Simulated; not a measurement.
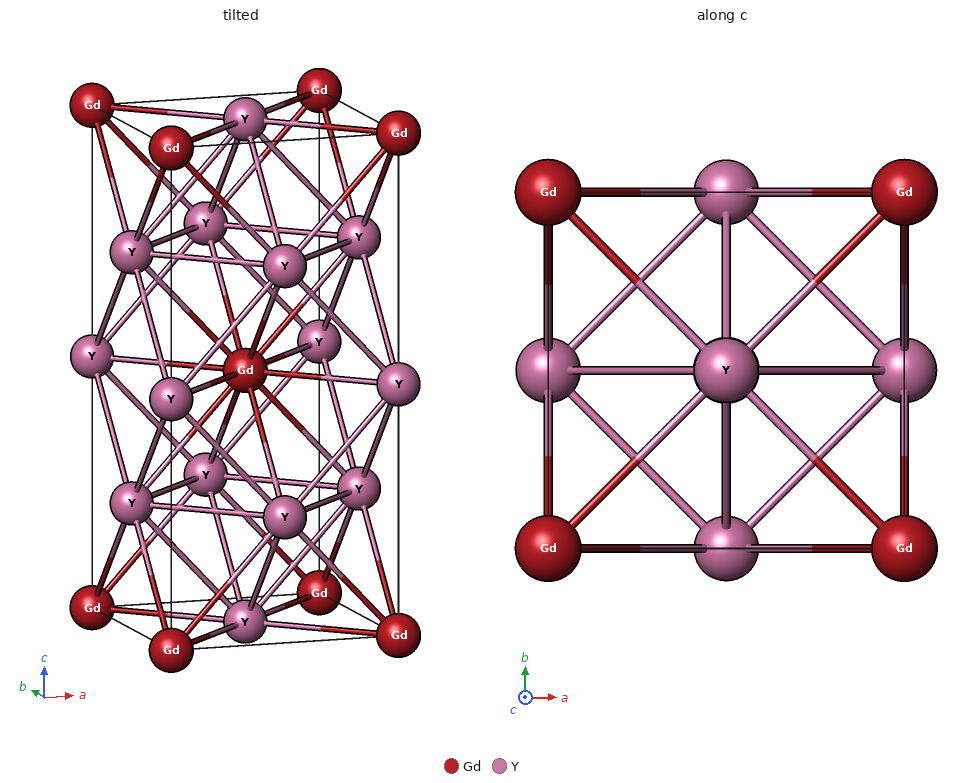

The figure gives a ball-and-stick picture of the atoms, viewed slightly off an axis and along the c axis. The lines enclose the conventional unit cell; boundary atoms appear with their images.

GdY₃, space group I4/mmm (No. 139), a = 5.030 Å, b = 5.030 Å, c = 10.690 Å, α = 90.00°, β = 90.00°, γ = 90.00°. The cell started as a structure listed in the Materials Project. Earlier steps of the study, as a rule a relaxation of our own, may have changed the cell and positions, so they can lie some per cent off the listed ones. It went into a calculation with the program.

This one geometry was computed with an electronic-structure code (DFT, plane waves, PAW) at three levels of theory: PBEsol+U with spin-orbit coupling (U_eff = 6.00 eV on Gd f), LDA+U (U_eff = 6.00 eV on Gd f) and PBEsol+U (U_eff = 6.00 eV on Gd f).

### Which level gives the highest pressure at this volume, and what does that say about its equilibrium volume?

Highest: PBEsol+U with spin-orbit coupling (U_eff = 6.00 eV on Gd f) (-3.3 GPa) and PBEsol+U (U_eff = 6.00 eV on Gd f) (-3.3 GPa), which points to the largest equilibrium volume. Lowest, with the smallest volume: LDA+U (U_eff = 6.00 eV on Gd f) (-5.0 GPa). Levels within 0.5 GPa of each other can't be told apart.

### How does the band gap change with the level of theory?

All levels give a metal.

### Collect the results in a table.

| level | cutoff (eV) | k-mesh of the run's cell | gap (eV) | pressure (GPa) | absolute moment (μB/atom) |
| --- | --- | --- | --- | --- | --- |
| PBEsol+U with spin-orbit coupling (U_eff = 6.00 eV on Gd f) | 420 | 8×8×8 | metal | -3.3 | 1.97 |
| LDA+U (U_eff = 6.00 eV on Gd f) | 420 | 8×8×8 | metal | -5.0 | 1.94 |
| PBEsol+U (U_eff = 6.00 eV on Gd f) | 420 | 8×8×8 | metal | -3.3 | 1.98 |

Gaps are taken on the k-mesh or band path of each run.

Wall-clock times with 4 atoms in the input: PBEsol+U single point, 4.5 s on 4 threads of AMD EPYC 9R45 (Zen 5); LDA+U single point, 8.8 s on 4 threads of Arm Neoverse V2; PBEsol+U single point with spin-orbit coupling, 78 s on 4 threads of AMD EPYC 9R45 (Zen 5). Launch command: `dft run input.yaml --threads 4 --pin off --max-ram 9216MiB --backend cpu --events-out ev --progress --plain --runs-dir out`. This isn't a like-for-like benchmark. The hosts were shared, so the times are rough. The program was a development build.
